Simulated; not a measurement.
**W: a changed input and its effect**

System: W (Im-3m, 2 atoms in the cell).
Method of the first run: DFT r2SCAN, scalar-relativistic, plane waves, PAW, no spin polarisation.

The structure derives from a Materials Project entry. Text and figures count atoms from 1; the logs count them from 0 in places.

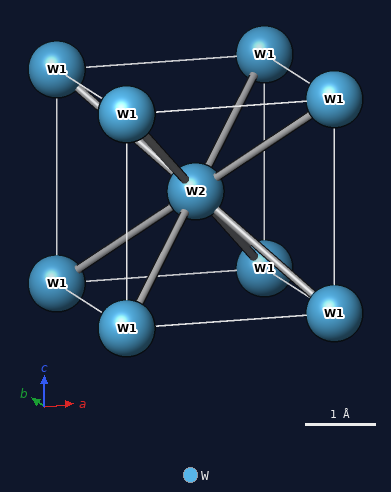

Figure 1. The structure as given in the input (ball-and-stick view of the cell of the calculation, seen slightly off an axis; atoms are numbered from 1 in the order of the input). An atom can appear more than once, as a periodic image.

Input file, the first run:
```yaml
crystal:
  lattice:
    - [3.1367170595, 0.0, 0.0]
    - [0.0, 3.1367170595, 0.0]
    - [0.0, 0.0, 3.1367170595]
  atoms:
    - { symbol: W, position: [0.0, 0.0, 0.0] }
    - { symbol: W, position: [0.5, 0.5, 0.5] }
basis:
  ecutwfc: 500
kpoints:
  mp_grid: { grid: [16, 16, 16] }
hamiltonian:
  xc: r2scan
scf:
  occupations: { method: gaussian, width: 0.1 }
output:
  forces: true
  stress: true
  eigenvalues: true
  write_density: true
  write_potential: true
  elf: true
  volumetric_format: npy
```

Command:
```bash
dft run input.yaml --threads 1 --pin off --max-ram 2560MiB --backend cpu --events-out ev --progress --plain --runs-dir out
```

Hardware: 1 thread of Intel Xeon @ 2.50GHz (Skylake/Cascade Lake), 189 GiB of memory available, shared host.

Output, shortened to warnings, some set-up lines, iterations and results (the first run):
```
Basis set: ecut = 500 eV, 751 PW (Γ), exchange–correlation on 96×96×96 points (64 copies of the dense FFT grid, shifted against one another)
Symmetry: 96 space group operations
k-points: 165 of 4096
Initial density: superposition of atomic densities (neutral atoms: chi_scale 0, normalization atom), corrected by the library's trained network
[...]
SCF iter   1: F=—  HF=-20794.525433 eV  |F-HF|=—  |Δ(HF+E_count)|=         —  Δρ=6.36e-3  dr2=4.19e-3  dr2_τ=1.14e-1  ethr=1.77e-3  ⟨swp⟩=5.1  Hψ=13028  notcnv=0
SCF iter   2: F=—  HF=-20794.564850 eV  |F-HF|=—  |Δ(HF+E_count)|=   3.94e-2  Δρ=4.26e-3  dr2=1.62e-3  dr2_τ=3.62e-4  ethr=1.50e-5  ⟨swp⟩=2.0  Hψ=6238  notcnv=0
SCF iter   3: F=—  HF=-20794.566036 eV  |F-HF|=—  |Δ(HF+E_count)|=   1.19e-3  Δρ=5.21e-4  dr2=3.69e-5  dr2_τ=2.57e-5  ethr=5.80e-6  ⟨swp⟩=3.0  Hψ=5408  notcnv=0
SCF iter   4: F=—  HF=-20794.566045 eV  |F-HF|=—  |Δ(HF+E_count)|=   9.57e-6  Δρ=2.37e-4  dr2=4.50e-6  dr2_τ=2.72e-6  ethr=1.32e-7  ⟨swp⟩=2.9  Hψ=5024  notcnv=0
SCF iter   5: F=—  HF=-20794.566048 eV  |F-HF|=—  |Δ(HF+E_count)|=   2.81e-6  Δρ=5.05e-5  dr2=2.29e-7  dr2_τ=1.49e-7  ethr=1.61e-8  ⟨swp⟩=2.9  Hψ=5424  notcnv=0
SCF iter   6: F=-20794.566048 eV  HF=-20794.566048 eV  |F-HF|=1.14e-8  |Δ(HF+E_count)|=   2.38e-7  Δρ=1.13e-5  dr2=1.19e-8  dr2_τ=1.98e-9  ethr=3.57e-10  ⟨swp⟩=9.2  Hψ=18725  …
SCF 1 converged in 6 iterations: F = -20794.566048 eV  dr2 = 1.19e-8
SCF converged after 6 iterations
Free energy (F): -20794.566048 eV
Harris-Foulkes:  -20794.566048 eV  (|F-HF|=1.14e-8)
Internal energy: -20794.559506 eV  (E = F + TS)
E sigma→0 (E₀):  -20794.562777 eV
Entropy (-TS):   -0.006542 eV (-3.271 meV/atom)
Fermi energy:    23.203102 eV
--- Per-component energies (eV) ---
  E_band       = -173.031709
  E_kinetic    = 904.784022
  E_local      = -1161.245490  (includes V_loc(G=0)·N_el)
  E_nonlocal   = 2.247355
  E_hartree    = 421.270724
  E_xc         = -499.403097
  E_vxc        = -521.659937  (∫ρ·V_xc dr)
  E_paw        = -17186.556273  (= ΣΔE_a)
  E_vpaw       = -266.614530  (= ΣTr[D̂ρ^β])
  E_aug_tail   = -0.000105  (compensation charges beyond the density's cutoff)
  E_vtau       = 26.915119  (kinetic-family band-sum trace: ∫τ·v_τ [+ j·A + Jᵃ·Aᵃ] dr)
  E_ewald      = -3274.480744
  E_core_change = -1.175898  (= ΣΔE_core)
  E_smearing   = -0.006542  (= −TS)
  E_closure    = 0.000000  (closes the sum)
  Σ components = -20794.566048   (vs F -20794.566048, Δ=0.00e0)
--- Forces (eV/Å), atoms counted from 1 ---
  atom   1  W      0.00000000    -0.00000000     0.00000000
  atom   2  W      0.00000000    -0.00000000    -0.00000000
  max |Σ_I F_I| component: 4.29e-29 eV/Å
--- Stress (GPa, compression-positive) ---
       10.379969       0.000000       0.000000
        0.000000      10.379969       0.000000
        0.000000       0.000000      10.379969
  P = ⅓ Tr σ = 10.3800 GPa (103.800 kbar)
```

The input of the second run differs as follows (lines with − go, lines with + come):
```diff
-    - [3.1367170595, 0.0, 0.0]
-    - [0.0, 3.1367170595, 0.0]
-    - [0.0, 0.0, 3.1367170595]
+    - [3.2317690916, 0.0, 0.0]
+    - [0.0, 3.2317690916, 0.0]
+    - [0.0, 0.0, 3.2317690916]
```

Predict how the results change.

With the same functional and potentials, the second run lies 37.3 meV per atom higher. The pressure goes from 10.38 to −16.59 GPa. The volume per atom goes from 15.43 to 16.88 Å³. The number of SCF iterations is the same. The plane waves at Γ go from 751 to 847.

Output, shortened to warnings, some set-up lines, iterations and results (the second run):
```
Basis set: ecut = 500 eV, 847 PW (Γ), exchange–correlation on 96×96×96 points (64 copies of the dense FFT grid, shifted against one another)
Symmetry: 96 space group operations
k-points: 165 of 4096
Initial density: superposition of atomic densities (neutral atoms: chi_scale 0, normalization atom), corrected by the library's trained network
[...]
SCF iter   1: F=—  HF=-20794.464122 eV  |F-HF|=—  |Δ(HF+E_count)|=         —  Δρ=6.09e-3  dr2=3.45e-3  dr2_τ=8.82e-2  ethr=1.77e-3  ⟨swp⟩=5.0  Hψ=12377  notcnv=0
SCF iter   2: F=—  HF=-20794.489906 eV  |F-HF|=—  |Δ(HF+E_count)|=   2.58e-2  Δρ=4.14e-3  dr2=1.50e-3  dr2_τ=3.81e-4  ethr=1.23e-5  ⟨swp⟩=2.0  Hψ=6242  notcnv=0
SCF iter   3: F=—  HF=-20794.491370 eV  |F-HF|=—  |Δ(HF+E_count)|=   1.46e-3  Δρ=5.98e-4  dr2=3.83e-5  dr2_τ=2.32e-5  ethr=5.36e-6  ⟨swp⟩=3.0  Hψ=5442  notcnv=0
SCF iter   4: F=—  HF=-20794.491389 eV  |F-HF|=—  |Δ(HF+E_count)|=   1.94e-5  Δρ=2.27e-4  dr2=4.18e-6  dr2_τ=2.93e-6  ethr=1.37e-7  ⟨swp⟩=2.9  Hψ=5112  notcnv=0
SCF iter   5: F=—  HF=-20794.491392 eV  |F-HF|=—  |Δ(HF+E_count)|=   2.21e-6  Δρ=3.84e-5  dr2=1.83e-7  dr2_τ=1.23e-7  ethr=1.49e-8  ⟨swp⟩=2.7  Hψ=5450  notcnv=0
SCF iter   6: F=-20794.491392 eV  HF=-20794.491392 eV  |F-HF|=6.64e-9  |Δ(HF+E_count)|=   1.41e-7  Δρ=7.89e-6  dr2=6.05e-9  dr2_τ=1.14e-9  ethr=3.57e-10  ⟨swp⟩=8.8  Hψ=17937  …
SCF 1 converged in 6 iterations: F = -20794.491392 eV  dr2 = 6.05e-9
SCF converged after 6 iterations
Free energy (F): -20794.491392 eV
Harris-Foulkes:  -20794.491392 eV  (|F-HF|=6.64e-9)
Internal energy: -20794.485405 eV  (E = F + TS)
E sigma→0 (E₀):  -20794.488398 eV
Entropy (-TS):   -0.005987 eV (-2.993 meV/atom)
Fermi energy:    20.927976 eV
--- Per-component energies (eV) ---
  E_band       = -234.495114
  E_kinetic    = 895.590552
  E_local      = -1284.976581  (includes V_loc(G=0)·N_el)
  E_nonlocal   = 1.368801
  E_hartree    = 454.801324
  E_xc         = -496.200400
  E_vxc        = -516.990397  (∫ρ·V_xc dr)
  E_paw        = -17185.720624  (= ΣΔE_a)
  E_vpaw       = -265.716442  (= ΣTr[D̂ρ^β])
  E_aug_tail   = -0.000092  (compensation charges beyond the density's cutoff)
  E_vtau       = 26.626533  (kinetic-family band-sum trace: ∫τ·v_τ [+ j·A + Jᵃ·Aᵃ] dr)
  E_ewald      = -3178.172487
  E_core_change = -1.175898  (= ΣΔE_core)
  E_smearing   = -0.005987  (= −TS)
  E_closure    = -0.000000  (closes the sum)
  Σ components = -20794.491392   (vs F -20794.491392, Δ=0.00e0)
--- Forces (eV/Å), atoms counted from 1 ---
  atom   1  W     -0.00000000    -0.00000000     0.00000000
  atom   2  W      0.00000000     0.00000000     0.00000000
  max |Σ_I F_I| component: 6.67e-30 eV/Å
--- Stress (GPa, compression-positive) ---
      -16.592754      -0.000000       0.000000
        0.000000     -16.592754       0.000000
        0.000000       0.000000     -16.592754
  P = ⅓ Tr σ = -16.5928 GPa (-165.928 kbar)
```

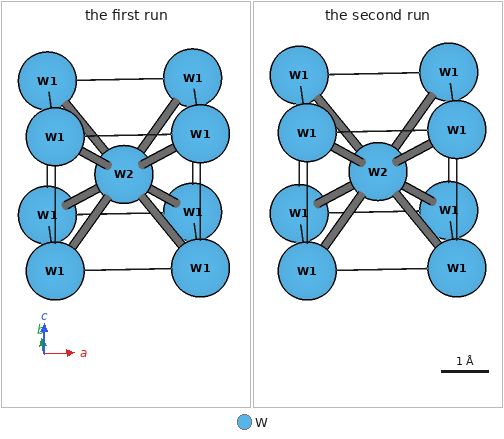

Figure 2. The two input geometries at one scale (ball-and-stick view of the cell of the calculation, seen at an oblique angle). No atom moves by more than 0.005 Å relative to the cell. Cell: a = b = c 3.137 → 3.232 Å (+3.0 %). Volume +9.4 %. Among the contacts that change: W1–W2 2.716 → 2.799 Å.

The two runs side by side:

| quantity | the first run | the second run |
| --- | --- | --- |
| outcome | converged | converged |
| free energy per atom (eV) | −10397.2830 | −10397.2457 |
| energy per atom, smearing taken to zero (eV) | −10397.2814 | −10397.2442 |
| gap on the mesh (eV) | 0.00 | 0.00 |
| pressure (GPa) | 10.38 | −16.59 |
| volume per atom (Å³) | 15.43 | 16.88 |
| largest force (eV/Å) | 0.000 | 0.000 |
| SCF iterations | 6 | 6 |
| irreducible k-points | 165 | 165 |
| plane waves at Γ | 751 | 847 |
| wall time (shared host) | 19 s | 21 s |

For both runs: Spin–orbit coupling is left out, which matters for W. For the first run: The cell is under a pressure of 10.4 GPa at this level, so it is not at its volume of zero pressure. For the second run: The cell is under a tension of 16.6 GPa at this level, so it is not at its volume of zero pressure.
